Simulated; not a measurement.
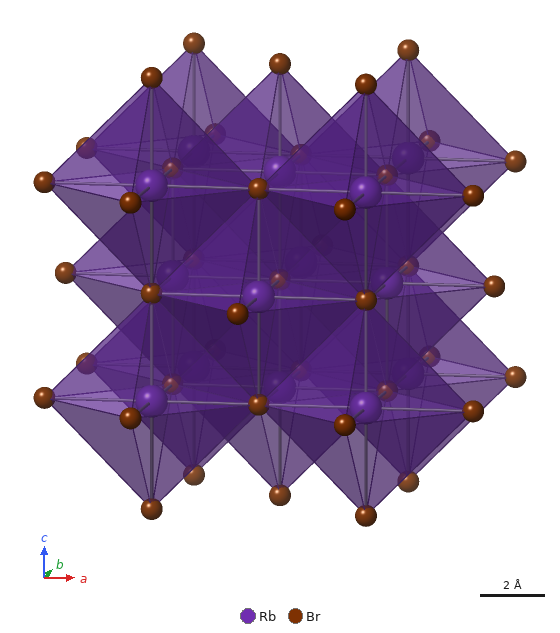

The starting point is a symmetric starting cell of RbBr. The picture is a polyhedral view of the conventional cell (4 times the calculation's cell), seen slightly off an axis. Lengths and directions refer to the drawn axes.

These are results of DFT PBE, scalar-relativistic, plane waves, PAW, not measurements. Settings: plane-wave cutoff 420 eV; k-point mesh 6 × 6 × 6; occupations gaussian; smearing width 0.02 eV; no spin polarisation.

The variant: All lengths are scaled by −2.7 % (volume −7.9 %), the atoms keeping their fractional coordinates. No relaxation follows. The starting cell wasn't computed here and needn't be at equilibrium, so the pressure needn't be due to the change alone.

Question: What is the effect?

Answer: Among the bonded contacts that change: Br–Rb 3.427 → 3.335 Å. The space group stays Fm-3m (No. 225). The pressure is 2.6 GPa (not all of it need come from the change, since the unchanged cell can be under pressure at this level too). All forces vanish by symmetry.

Drawn alike, the variant:

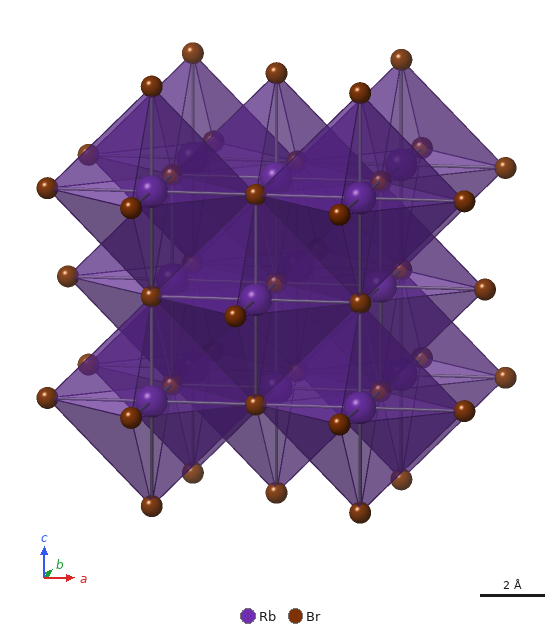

Cost: the PBE single point behind this (2 atoms in its input) took 3.3 s on one thread (processor not recorded). Command: `dft run input.yaml --threads 1 --pin off --max-ram 1331MiB --backend cpu --events-out ev --progress --plain --runs-dir out`. The program was a development build.
